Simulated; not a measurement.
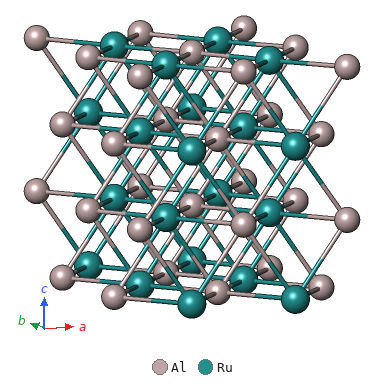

System: N on a slab of content AlRu. The picture shows the clean slab (repeated in the plane, vacuum cut away).

Starting cell:
```yaml
crystal:
  lattice:
    - [2.97640, 0.00000, 0.00000]
    - [0.00000, 4.20930, 0.00000]
    - [0.00000, 0.00000, 23.31390]
  atoms:
    - { symbol: Al, position: [0.00000, 0.50000, 0.36459] }
    - { symbol: Ru, position: [0.50000, 0.00000, 0.36459] }
    - { symbol: Al, position: [0.00000, 0.00000, 0.45486] }
    - { symbol: Ru, position: [0.50000, 0.50000, 0.45486] }
    - { symbol: Al, position: [0.00000, 0.50000, 0.54423] }
    - { symbol: Ru, position: [0.50000, 0.00000, 0.54405] }
    - { symbol: Al, position: [0.00000, 0.00000, 0.63435] }
    - { symbol: Ru, position: [0.50000, 0.50000, 0.63356] }
```

Input of one of the runs behind the figure:
```
crystal:
  lattice:
    - [2.9764078218, 0.0, 0.0]
    - [0.0, 4.2092763087, 0.0]
    - [0.0, 0.0, 25.313914463]
  atoms:
    - { symbol: Al, position: [0.0, 0.5, 0.3357837056] }
    - { symbol: Ru, position: [0.5, 0.0, 0.3357837056] }
    - { symbol: Al, position: [0.0, 0.0, 0.4189252583] }
    - { symbol: Ru, position: [0.5, 0.5, 0.4189252583] }
    - { symbol: Al, position: [0.0, 0.5, 0.5012355813] }
    - { symbol: Ru, position: [0.5, 0.0, 0.5010668877] }
    - { symbol: Al, position: [0.0, 0.0, 0.5842351086] }
    - { symbol: Ru, position: [0.5, 0.5, 0.5835054401] }
    - { symbol: "N", position: [0.5, 0.1666666667, 0.6490216118] }
basis:
  ecutwfc: 420
kpoints:
  mp_grid: { grid: [10, 7, 1] }
hamiltonian:
  xc: pbesol
scf:
  occupations: { method: gaussian, width: 0.1 }
output:
  forces: true
  eigenvalues: true
  write_density: true
  write_potential: true
  elf: true
  volumetric_format: npy
relax:
  adjacent_minimum: "off"
  f_tol: 0.03
  max_steps: 70
  constraints: [{ sites: [0, 1, 2, 3] }]
efield:
  axis: 3
  dipole_correction: true
  ramp_width: 0.04
```

Run as:
```bash
dft run input.yaml --threads 2 --pin off --max-ram 5120MiB --backend cpu --events-out ev --progress --plain --runs-dir out
```

Method: adsorption at several starting sites on a slab cut from the named crystal, one adsorbate a surface cell, the lower planes held, the adsorption energy counts from the clean slab and the free, spin-polarised adsorbate, negative where bound, plane waves with PAW datasets, Γ-centred k mesh. Level: PBEsol, no spin polarisation.

crystal formula AlRu; crystal space group number 221; Miller index h 1; Miller index k 1; Miller index l 0; top plane AlRu; bottom plane AlRu; planes 4; surface cell (1, 1); slab thickness as cut 6.31 Å; vacuum 17 Å; surface area 12.53 Å²; wave cutoff 420 eV; k mesh 10×7×1; occupations Gaussian; smearing width 0.1 eV; boundary dipole corrected; adsorbate N.

Sites are named by a rule of distances and placed in fractions of the cell vectors a and b; the slab's top layers relax too; key: 1 = top site at (0.00, 0.00); 2 = hollow site at (0.50, 0.17); 3 = bridge site at (0.75, 0.25).

What does the calculation give for the adsorption energy of each starting site?

The adsorbate slid sideways from no. 3 (by 0.9 Å). Among these starts the lowest are no. 2 and no. 3, which are equal within what the calculation resolves; no. 1 is 3.216 eV higher. In rising order: no. 2 (−5.236), no. 3 (−5.236), no. 1 (−2.020), in eV. The height over highest slab atom, in Å, is 1.368 for no. 1, 0.849 for no. 2 and 0.846 for no. 3. The lateral move, in Å, is 0.00 for no. 1, 0.15 for no. 2 and 0.90 for no. 3.

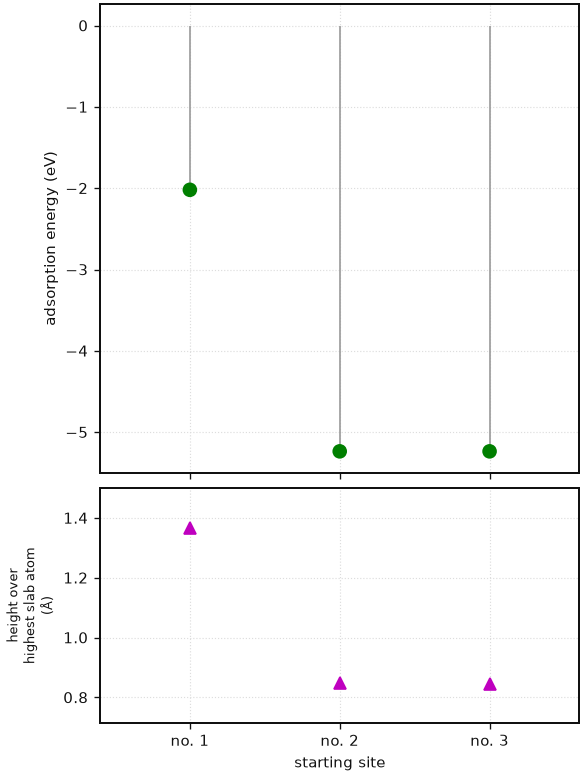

Keep in mind: no spin polarisation, a magnetic state may lie lower; xc potential rough in thin density.

Timing: 3 of the runs behind this (PBEsol relaxation; inputs of 9 atoms) needed 2.5 to 7.2 min of wall time each, on 2 threads of Intel Xeon Platinum 8259CL (Skylake/Cascade Lake). The hosts were shared with other jobs. The program was a development build.
